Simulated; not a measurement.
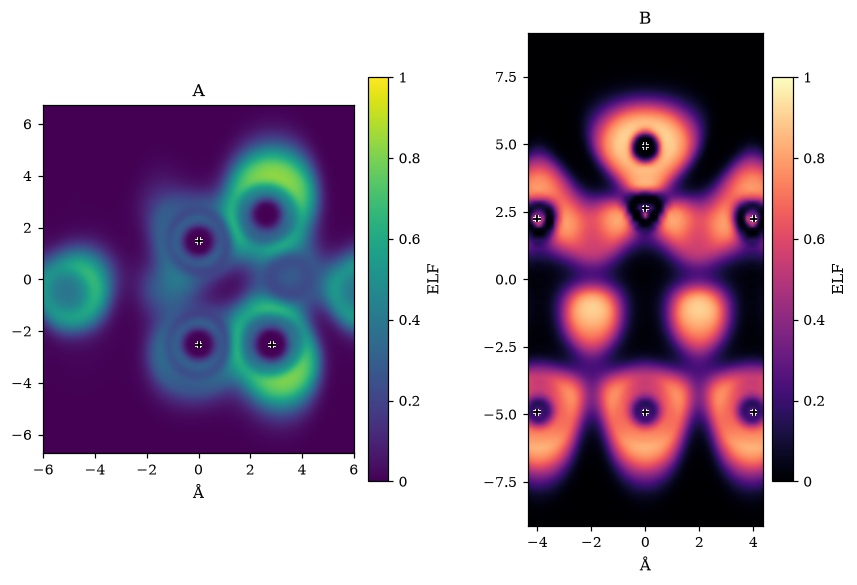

The electron localisation function of 2 systems, each on a plane through atoms (crosses mark nuclei in the plane).

All numbers below come from DFT PBE+D3(BJ), scalar-relativistic, plane waves, PAW.

System 1: Al₁₂As₁₂Br (slab), the (010) plane of the calculation cell, a cut from vacuum to vacuum. Relaxed with some atoms or directions held in place (force components of up to 0.7 eV/Å remain); spin-polarised.

System 2: InSb (slab), the (110) plane of the calculation cell, a cut from vacuum to vacuum. Relaxed with some atoms or directions held in place (force components of up to 0.7 eV/Å remain).

```cif
data_structure
_symmetry_space_group_name_H-M 'P 1'
_symmetry_Int_Tables_number 1
_cell_length_a 9.2586
_cell_length_b 6.5469
_cell_length_c 20.6293
_cell_angle_alpha 90.000
_cell_angle_beta 90.000
_cell_angle_gamma 90.000
_cell_volume 1250.45
loop_
_atom_site_label
_atom_site_type_symbol
_atom_site_fract_x
_atom_site_fract_y
_atom_site_fract_z
_atom_site_occupancy
In1 In 0.25000 0.50000 0.38780 1
In2 In 0.75000 0.50000 0.38780 1
Sb1 Sb 0.50000 0.25000 0.38780 1
Sb2 Sb 0.00000 0.25000 0.38780 1
In3 In 0.50000 0.07291 0.51472 1
In4 In 0.00000 0.07291 0.51472 1
Sb3 Sb 0.75000 0.81944 0.48744 1
Sb4 Sb 0.25000 0.81944 0.48744 1
In5 In 0.75000 0.49824 0.58187 1
In6 In 0.25000 0.49824 0.58187 1
Sb5 Sb 0.00000 0.29964 0.63249 1
Sb6 Sb 0.50000 0.29964 0.63249 1
```

Match each panel to its system.

Panel A is system 2, InSb: the plane holds In and Sb. In–Sb (2.83 Å): the ELF reaches about 0.60 near the midpoint. Panel B is system 1, Al₁₂As₁₂Br: the plane holds As, Al and Br. Al–Br (2.30 Å): the ELF is about 0.85 at the midpoint.

Timing: of two timed runs behind this (PBE+D3(BJ) relaxation; inputs of 12 to 25 atoms), the shorter needed 1.8 min of wall time and the longer 5.9 min, on 4 threads of AMD EPYC 9R45 (Zen 5) or Arm Neoverse V2. Launch command of the longer: `dft run input.yaml --threads 4 --pin off --max-ram 10240MiB --backend cpu --events-out ev --progress --plain --runs-dir out`. The hosts were shared, so the times are rough. The program was a development build.
